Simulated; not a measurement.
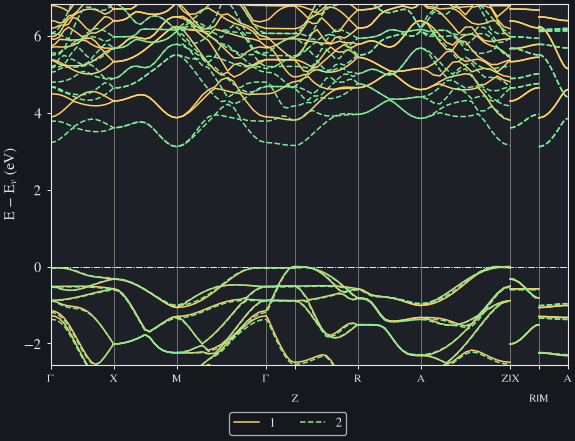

Band structures of CaHI, space group P4/nmm (No. 129), 6 atoms in the cell (a = 4.071 Å, c = 8.941 Å (tetragonal axes)), by two methods on the same cell. Each is counted from its own valence-band top.

> Which curve is which? The methods: LDA, r2SCAN.

1 is r2SCAN; 2 is LDA. r2SCAN gives a gap of 3.81 eV along the path and LDA gives a gap of 3.12 eV along the path.

Settings. r2SCAN: built-in PAW, no spin polarisation, no spin-orbit coupling, 7×7×3 k mesh, 500 eV cutoff, Fermi-Dirac smearing of 0.05 eV. LDA: built-in PAW, no spin polarisation, no spin-orbit coupling, 7×7×3 k mesh, 420 eV cutoff, Fermi-Dirac smearing of 0.05 eV.

The cell is at −4 GPa in LDA and −1 GPa in r2SCAN. Spin-orbit coupling is left out, which matters for I. The PAW data sets were made with another functional. LDA, GGA and most meta-GGA functionals understate gaps.

Wall time of the runs with 6 atoms in the input: LDA band structure, 46 s on 2 threads of Intel Xeon at 2.5 GHz (Skylake/Cascade Lake); r2SCAN band structure, 52 s on 2 threads of AMD EPYC 7R43 (Zen 3). Each time covers all that its run computed. The hosts were shared, and the program was a development build.
